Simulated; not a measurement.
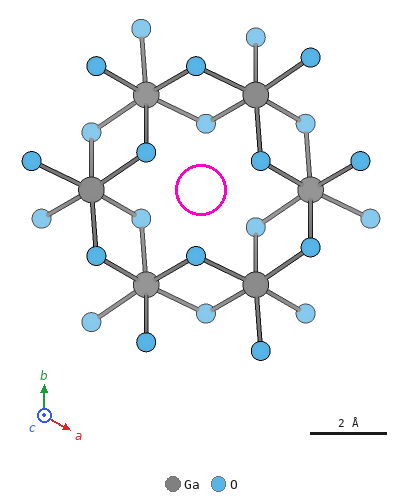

Perfect Ga$_{2}$O$_{3}$. Style: ball-and-stick. Shown: the atoms within 5.4 Å of one point, in a slice 3.4 Å thick across the line of sight, along the c axis.

The calculation used an electronic-structure code, DFT PBE, scalar-relativistic, plane waves, PAW. Settings: plane-wave cutoff 420 eV; k-point mesh 2 × 2 × 2; occupations gaussian; smearing width 0.01 eV; mesh shifted by (0.5, 0.5, 0.5); collinear spin. The cell is small and the k-mesh coarse, so the numbers are rough. The axes drawn are those of the host's conventional cell.

An extra sodium atom is put between the host's atoms (an interstitial) at the ringed place, in charge state 0. The supercell has 40 sites, and the atoms are relaxed at the host's cell.

Q: How do the neighbours respond?

A: The Na atom starts with 2 Ga at 1.96 Å, 6 O at 2.10 Å around its place and ends with 6 O at 2.14 Å, 2 Ga at 2.33 Å. Of the host's atoms, a gallium atom moves furthest from its site, by 0.37 Å. Relaxing the atoms from the host's sites lowers the energy by 2.51 eV. At a tolerance of 0.02 Å the relaxed supercell has space group R-3.

The relaxed defect, seen from the same direction:

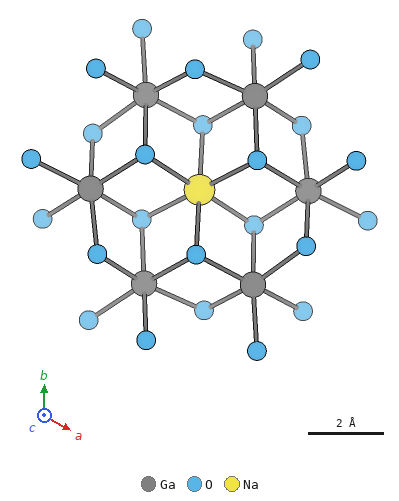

Wall-clock times, where recorded: PBE single point (40 atoms), 3.1 s; PBE relaxation (41 atoms), 77 s. They ran on 4 threads of Arm Neoverse V2. Launch command: `dft run input.yaml --threads 4 --pin off --max-ram 10240MiB --backend cpu --events-out ev --progress --plain --runs-dir out`. The times give a sense of scale, and aren't a controlled comparison. The machines were shared, and the program was a development build.
